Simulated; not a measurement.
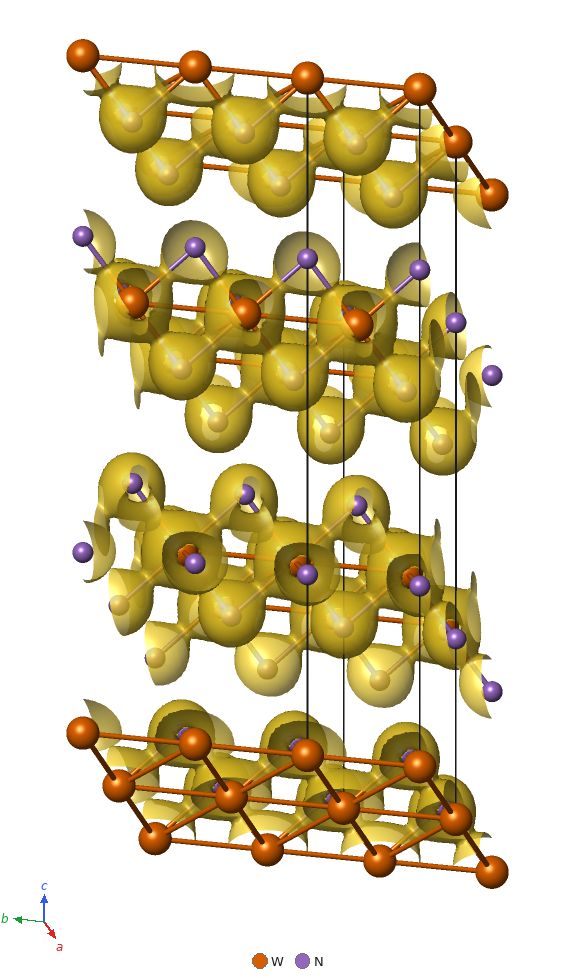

Figure 1: WN2. Isosurface of the valence pseudo-density at 0.8 e/Å³ (yellow), seen at an oblique angle. Sticks mark near contacts.

Space group R-3m; not relaxed (largest force 1.6 eV/Å); computed pressure about 24 GPa in this cell.

Level of theory: DFT PBEsol, scalar-relativistic, plane waves, PAW.

Core electrons are frozen (PAW), and the valence fields are smoothed inside the atomic spheres.

Which contacts does the surface bridge?

At this value the density is joined into sheets; it holds about 70 % of the electrons treated as valence (semicore included). It bridges the shortest W–N (2.01 Å) contacts, where the density stays above the isovalue. It is pinched off along the shortest W–W (2.74 Å) contacts. On the grid the lowest density along these lines, outside the cores, is 0.92 e/Å³ (W–N, 2.01 Å) and 0.41 e/Å³ (W–W, 2.74 Å).

The PBEsol single point behind this (3 atoms in its input) took 11 s of wall time on one thread of Arm Neoverse V1, with a peak memory of 0.38 GiB. The host was shared, so the time is rough. The program was a development build.
